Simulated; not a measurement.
```xyz
16
Lattice="7.9973 0.0000 0.0000 -3.9986 6.9259 0.0000 0.0000 0.0000 20.0811" Properties=species:S:1:pos:R:3 pbc="T T T"
Se    3.9986    0.0000    7.9999
Se    1.9993    3.4629    7.9999
Se    0.0000    0.0000    7.9999
Se   -1.9993    3.4629    7.9999
Zn   -1.9993    5.7715    8.8162
Zn    0.0000    2.3086    8.8162
Zn    1.9994    5.7715    8.8162
Zn    3.9987    2.3086    8.8162
Se    1.9994    5.7715   11.5324
Se    3.9987    2.3086   11.5324
Se   -1.9993    5.7715   11.5324
Se    0.0000    2.3086   11.5324
Zn    0.0000    4.6173   10.7930
Zn    1.9993    1.1543   10.7930
Zn    3.9986    4.6173   10.7930
Zn    5.9979    1.1543   10.7930
```

All numbers below come from an electronic-structure code, DFT PBE+D3(BJ), scalar-relativistic, plane waves, PAW.

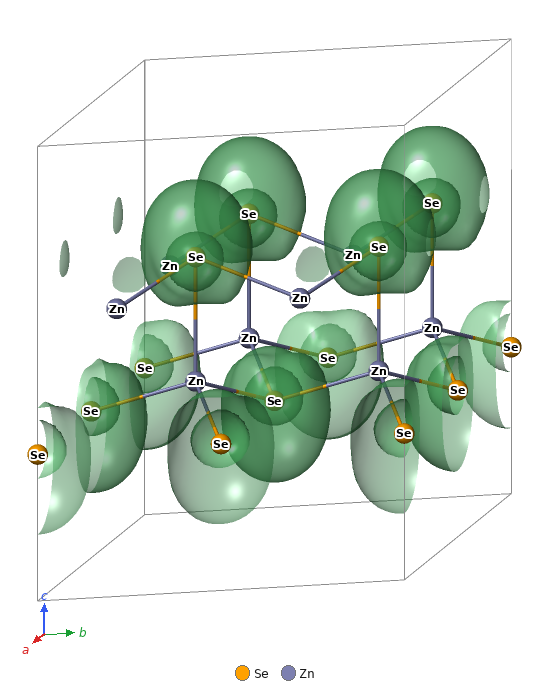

ZnSe (slab). Isosurface of the ELF at 0.7 (green), seen at an oblique angle. Only the valence region is drawn (cores and ρ < 0.01 e/Å³ removed). Sticks mark near contacts.

### What do the ELF domains correspond to?

At this value the surface marks out eight regions wrapped around Se (the valence shell of each), counted in one cell of 16 atoms. Counts are for one cell; the picture repeats the cell along the surface. Along the contacts the grid gives the following. Zn–Se (2.42 Å): the ELF is about 0.60 at the midpoint. Zn–Se (2.72 Å): the ELF is about 0.40 at the midpoint and 0.15 at its lowest between the atoms.

### Does the calculation make it a metal, or give it a gap?

It is gapped, with a Kohn–Sham gap of 1.3 eV at the computed k-points, an upper bound to the gap of this method.

Run time: a run of the PBE+D3(BJ) relaxation behind this (16 atoms in its input) took 11 min of wall time on 4 threads of Intel Xeon at 2.5 GHz (Skylake/Cascade Lake), with a peak memory of 1.8 GiB. The command was `dft run input.yaml --threads 4 --pin off --max-ram 10240MiB --backend cpu --events-out ev --progress --plain --runs-dir out`. The host was shared with other jobs. The program was a development build.
